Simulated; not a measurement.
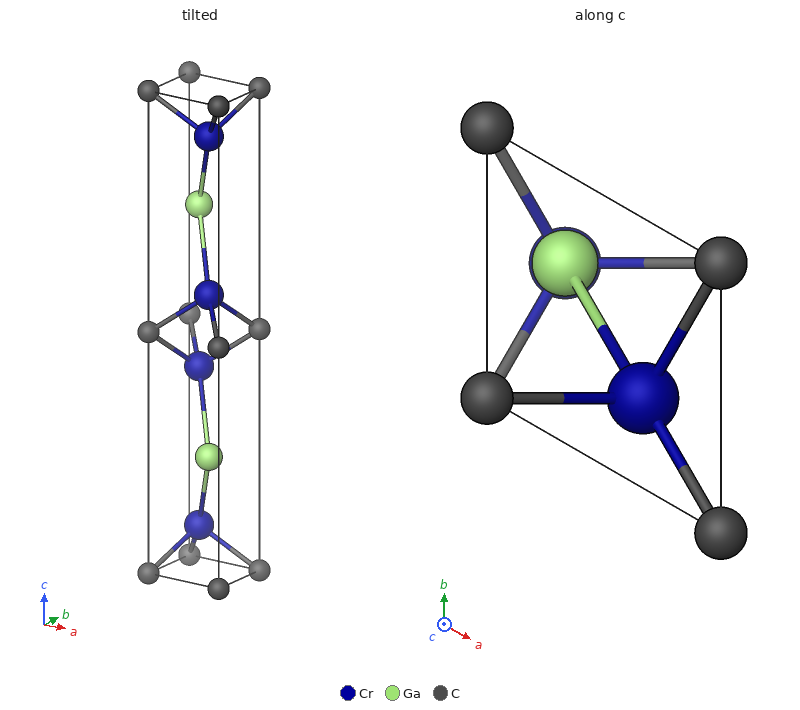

An orthographic ball-and-stick view of the structure, slightly off an axis and along the c axis. The box is the conventional unit cell; atoms on or close to its faces, edges and corners are drawn wherever they repeat.

Read off the composition.

Answer. Cr₂GaC. The cell holds 4 Cr, 2 Ga, 2 C, counting shared atoms by their share.

Which Bravais lattice does it have?

Answer. Primitive hexagonal.

Space group?

Answer. P6_3/mmc (No. 194), with Cr on 4f, Ga on 2d and C on 2a.

Describe the connectivity.

Answer. The bonds build a three-dimensional framework.

The cell started as a structure listed in the Materials Project. Earlier steps of the study may have refined or changed the cell and positions. An electronic-structure calculation with the program was run on it.

At this level of theory the cell isn't at rest (compressed, at 4 GPa), so its distances can differ from those at equilibrium, the more so the softer the solid.

Run time: the PBE single point behind this (8 atoms in its input) took 3.1 min on one thread of Intel Xeon at 2.5 GHz (Skylake/Cascade Lake), with a peak memory of 0.74 GiB. The host was shared with other jobs. The program was a development build.
